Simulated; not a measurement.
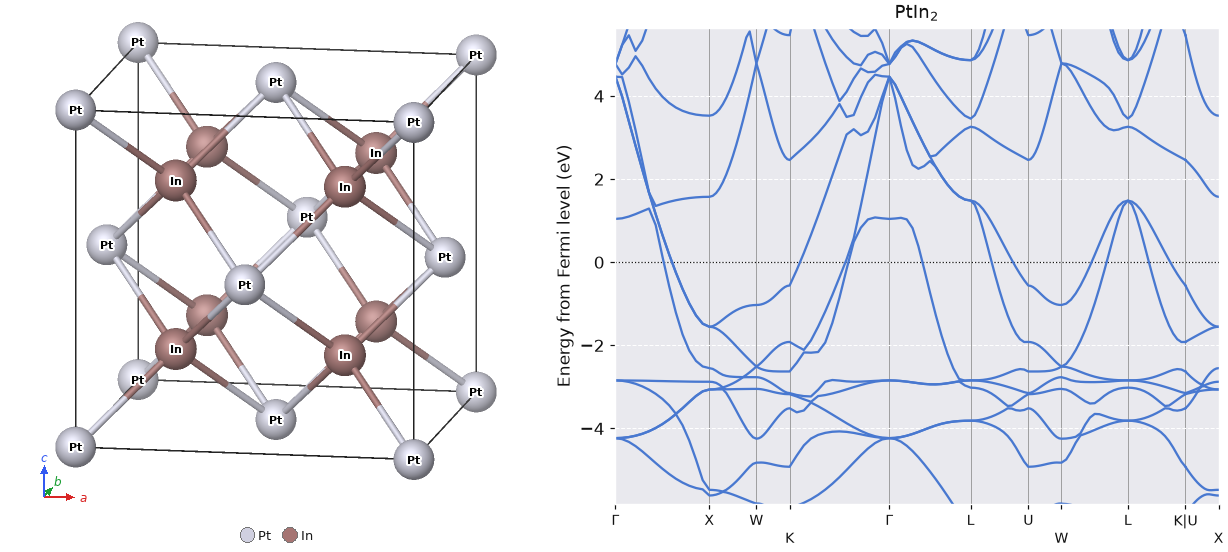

Band structure, beside the structure. Energies are counted from the Fermi level.

System: fluorite-type PtIn$_{2}$, space group Fm-3m (No. 225), 3 atoms in the primitive cell.

```cif
data_structure
_symmetry_space_group_name_H-M 'P 1'
_symmetry_Int_Tables_number 1
_cell_length_a 4.5000
_cell_length_b 4.5000
_cell_length_c 4.5000
_cell_angle_alpha 60.000
_cell_angle_beta 60.000
_cell_angle_gamma 60.000
_cell_volume 64.44
loop_
_atom_site_label
_atom_site_type_symbol
_atom_site_fract_x
_atom_site_fract_y
_atom_site_fract_z
_atom_site_occupancy
Pt1 Pt 0.00000 0.00000 0.00000 1
In1 In 0.75000 0.75000 0.75000 1
In2 In 0.25000 0.25000 0.25000 1
```

Method: PBEsol, built-in PAW, no spin polarisation, no spin-orbit coupling, 7×7×7 k mesh, 420 eV cutoff, Fermi-Dirac smearing of 0.05 eV.

### Metal, semiconductor or insulator?

A metal: 3 bands cross the Fermi level along this path.

### On which lines of the path do bands cross the Fermi level?

Bands cross the Fermi level on Γ–X, K–Γ, Γ–L, L–U, W–L and L–K, and not on X–W, W–K, U–W and U–X.

Spin-orbit coupling is left out, which matters for Pt and In. The PAW data sets were made with another functional. The k mesh is thin for a metal, so its Fermi level is uncertain.

Run time: a run of the PBEsol band structure behind this (3 atoms in its input) took 5.5 s of wall time on one thread of Intel Xeon at 2.3 GHz, with a peak memory of 0.42 GiB. The command was `dft run input.yaml --threads 1 --pin off --max-ram 3584MiB --backend cpu --events-out ev --progress --plain --runs-dir out`. The host was shared, so the time is rough. The program was a development build.
